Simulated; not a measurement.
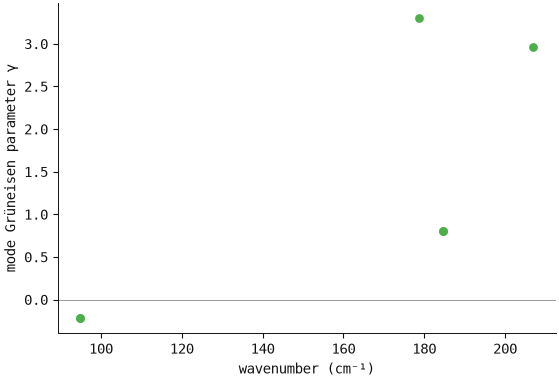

The picture above shows the mode Grüneisen parameters against frequency for Ti, space group Fm-3m (No. 225).

The given structure:
```xyz
1
Lattice="0.0000 2.0601 2.0601 2.0601 0.0000 2.0601 2.0601 2.0601 0.0000" Properties=species:S:1:pos:R:3 pbc="T T T"
Ti    0.0000    0.0000    0.0000
```

Calculation: mode Grüneisen parameters, minus d ln(frequency) over d ln(volume), from cells at 0.98 and 1.02 times the rest volume with shape and atoms relaxed, modes matched by rank; plane waves with PAW datasets, Γ-centred k mesh. Level: PBE, no spin polarisation.

wave cutoff 420 eV; k mesh 20×20×20; occupations Fermi–Dirac; smearing width 0.15 eV; phonon method linear response; q mesh 2×2×2.

Q: What range do the mode Grüneisen parameters cover, and does any mode soften under pressure?

A: They run from −0.22 to 3.30; 2 of the 6 modes have negative values and soften under compression.

Limits of the calculation: metal sensitive to the k mesh.

Timing: 6 timed runs behind this took 2.9 to 91 s of wall time each (median 51 s), on one thread of Intel Xeon Platinum 8259CL (Skylake/Cascade Lake). The hosts were shared, so the times are rough. The program was a development build.
